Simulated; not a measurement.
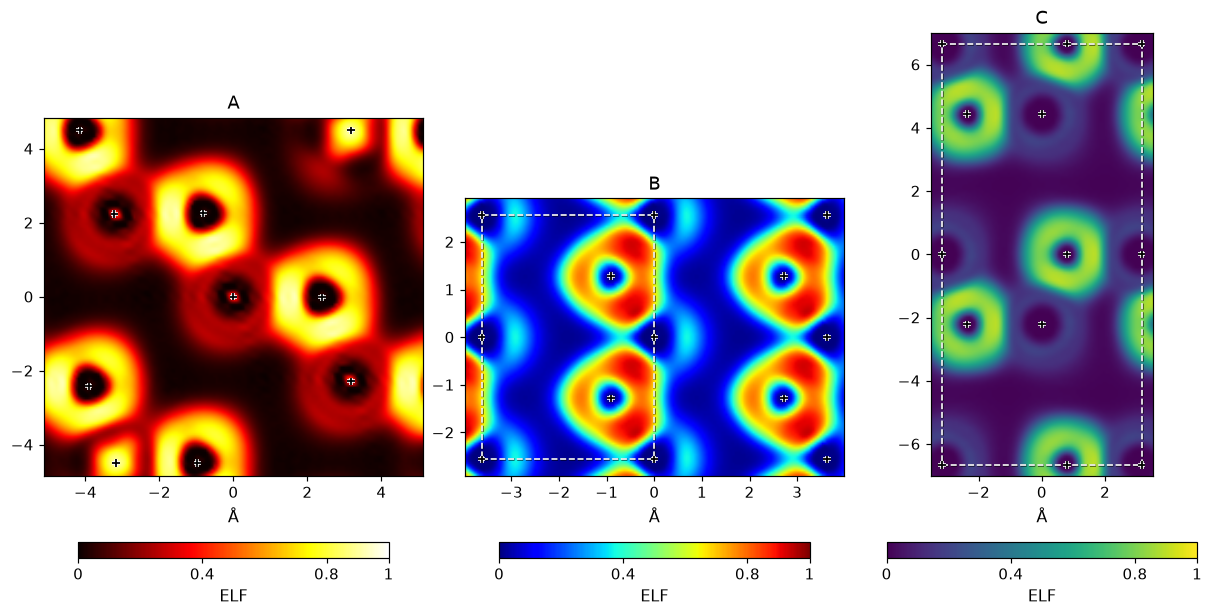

The ELF of 3 systems, each on a plane through atoms (crosses mark nuclei in the plane).

The calculation used DFT PBE, scalar-relativistic, plane waves, PAW.

System 1: Ga15FeP16 (cell charge +1, with a compensating background) (cell with a defect), the (001) plane of the calculation cell. The program warned that a starting moment wasn't kept; spin-polarised, but the moments vanished.

```
Fe Ga P
1.0
    -5.50512    5.50512   -5.50512
     5.50512   -5.50512   -5.50512
    -5.50512   -5.50512    5.50512
Fe Ga P
1 15 16
Direct
  0.00000 0.25000 0.75000
  0.74923 0.25000 0.99583
  0.50000 0.25000 0.25000
  0.24583 0.99923 0.75000
  0.24583 0.25000 0.49923
  0.00000 0.99923 0.99583
  0.75417 0.00417 0.25340
  0.50000 0.75000 0.75000
  0.50340 0.00417 0.50417
  0.25077 0.74660 0.00077
  0.00000 0.75000 0.25000
  0.74923 0.49583 0.75000
  0.75417 0.75340 0.50417
  0.49660 0.50077 0.00077
  0.25077 0.50077 0.24660
  0.00000 0.49583 0.49923
  0.00000 0.48084 0.75000
  0.74753 0.49936 0.99936
  0.50183 0.50247 0.25183
  0.23084 0.25000 0.75000
  0.24936 0.49936 0.49753
  0.00000 0.25000 0.98084
  0.75064 0.25000 0.24817
  0.49817 0.00064 0.75000
  0.49817 0.25000 0.50064
  0.24936 0.99753 0.99936
  0.00000 0.00064 0.24817
  0.75064 0.74817 0.75000
  0.76916 0.01916 0.51916
  0.50183 0.75183 0.00247
  0.25247 0.75183 0.25183
  0.00000 0.74817 0.50064
```

System 2: ZnS, the (100) plane of the calculation cell. Space group P6₃mc.

```
Zn S
1.0
     1.92275   -3.33029    0.00000
     0.00000    0.00000   -6.30533
    11.53648    6.66059    0.00000
Zn S
8 8
Direct
  0.50000 0.99478 0.08333
  0.00000 0.99478 0.33333
  0.50000 0.99478 0.58333
  0.00000 0.99478 0.83333
  0.00000 0.49478 0.16667
  0.50000 0.49478 0.41667
  0.00000 0.49478 0.66667
  0.50000 0.49478 0.91667
  0.50000 0.62022 0.08333
  0.00000 0.62022 0.33333
  0.50000 0.62022 0.58333
  0.00000 0.62022 0.83333
  0.00000 0.12022 0.16667
  0.50000 0.12022 0.41667
  0.00000 0.12022 0.66667
  0.50000 0.12022 0.91667
```

System 3: BN, the (011) plane of the conventional cell. Space group F-43m; a cell that goes back to a database of computed crystals (as listed there, or changed since), not necessarily the ambient phase.

```cif
data_structure
_symmetry_space_group_name_H-M 'P 1'
_symmetry_Int_Tables_number 1
_cell_length_a 3.6247
_cell_length_b 3.6247
_cell_length_c 3.6247
_cell_angle_alpha 90.000
_cell_angle_beta 90.000
_cell_angle_gamma 90.000
_cell_volume 47.62
loop_
_atom_site_label
_atom_site_type_symbol
_atom_site_fract_x
_atom_site_fract_y
_atom_site_fract_z
_atom_site_occupancy
B1 B 0.50000 0.50000 0.00000 1
B2 B 0.00000 0.50000 0.50000 1
B3 B 0.00000 0.00000 0.00000 1
B4 B 0.50000 0.00000 0.50000 1
N1 N 0.75000 0.75000 0.25000 1
N2 N 0.25000 0.75000 0.75000 1
N3 N 0.25000 0.25000 0.25000 1
N4 N 0.75000 0.25000 0.75000 1
```

### Which map belongs to which system?

Panel A is system 1, Ga15FeP16: the plane holds Fe, Ga and P. Fe–P (2.20 Å): the ELF peaks at about 0.90 in the valence shell of P, 0.7 Å from its nucleus, and is about 0.65 at the midpoint. Panel B is system 3, BN: the plane holds B and N. B–N (1.57 Å): the ELF peaks at about 0.95 between the atoms (a shared but strongly polarised pair). Panel C is system 2, ZnS: the plane holds Zn and S. Zn–S (2.36 Å): the ELF peaks at about 0.90 in the valence shell of S, 0.9 Å from its nucleus, and is about 0.55 at the midpoint.

Wall-clock times: PBE single point (2 runs, 2 to 16 atoms), 19 to 52 s each on 1 to 2 threads; PBE relaxation (32 atoms), 4 min on 4 threads. They ran on Arm Neoverse V1 or Intel Xeon Platinum 8259CL (Skylake/Cascade Lake). Launch command of the longest: `dft run input.yaml --threads 4 --pin off --max-ram 10240MiB --backend cpu --events-out ev --progress --plain --runs-dir out`. This isn't a like-for-like benchmark. The hosts were shared, so the times are rough. The program was a development build.
